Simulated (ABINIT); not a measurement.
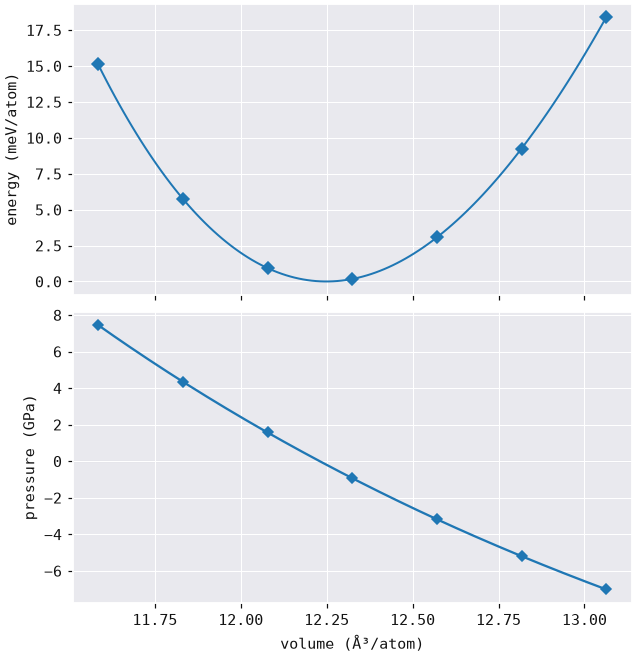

How it was computed, with ABINIT 10.8.3: plane-wave DFT, no spin polarisation; energies at scaled volumes of the given cell, shape and fractions fixed, counted from the fit's minimum, third-order Birch-Murnaghan fit. Level: PBE.

- k mesh: 9×9×5
- occupations: Fermi–Dirac
- smearing width: 0.05 eV
- potentials: JTH PAW PBE v2.0
- wave cutoff: 625.9 eV
- program settings: ecut fine grid 1224.51 eV

Cell as given: a = 3.306 Å, b = 3.306 Å, c = 5.209 Å, α = 90.00°, β = 90.00°, γ = 120.00°; 4 atoms.

Figure. Energy and pressure against volume for MgZnO₂, space group P3m1 (No. 156).

A third-order Birch–Murnaghan fit gives V0 = 12.25 Å³/atom, B0 = 122 GPa and B′ = 4.3. The energy is 15.13 meV/atom at volume 11.58 Å³/atom and 18.39 meV/atom at 13.06 Å³/atom; the lowest computed point is at volume 12.32 Å³/atom (0.17 meV/atom), and no other minimum shows. The pressure falls from 7.45 GPa at volume 11.58 Å³/atom to −7.02 GPa at 13.06 Å³/atom, and changes sign near 12.23 Å³/atom.

Limits of the calculation: pressures at fixed basis lie under the slope of the energies; shape and atomic fractions are frozen while scaling, which makes layered, chain and framework solids too stiff.

Input of the run:
```
# Datasets: one volume each
ndtset 7
getwfk -1
scalecart1 3*0.9795861087
scalecart2 3*0.9864848297
scalecart3 3*0.9932883884
scalecart4 3*1.0000000000
scalecart5 3*1.0066227096
scalecart6 3*1.0131594038
scalecart7 3*1.0196128224

# Pseudopotentials
pp_dirpath "./"
pseudos "Zn.GGA_PBE-JTH.xml, Mg.GGA_PBE-JTH.xml, O.GGA_PBE-JTH.xml"

# Structure
acell 3*1.0
rprim
     6.2468699415     0.0000000000     0.0000000000
    -3.1234349706     5.4099480634     0.0000000000
     0.0000000000     0.0000000000     9.8437723558
ntypat 3
znucl 30 12 8
natom 4
typat 1 2 3 3
xred
     0.6666666667     0.3333333333     0.0031840000
     0.3333333333     0.6666666667     0.4967400000
     0.6666666667     0.3333333333     0.3893440000
     0.3333333333     0.6666666667     0.8827320000

# Plane-wave basis
ecut 23.0
pawecutdg 45.0

# k points
kptopt 1
ngkpt 9 9 5
nshiftk 1
shiftk 0.0 0.0 0.0

# Exchange and correlation
ixc 11

# Bands and occupations
nband 21
occopt 3
tsmear 0.05 eV

# SCF cycle
nstep 100
tolvrs 1.0e-9

# Output
iomode 3
prtwf 1
prtden 0
prteig 0
prtebands 0
enunit 2
```

Command:
```bash
abinit run.abi > log 2>&1
```

The PBE equation of state behind this (4 atoms in its input) needed 21 min (wall time) on one thread of Arm Neoverse V1. The host was shared, so the time is rough.
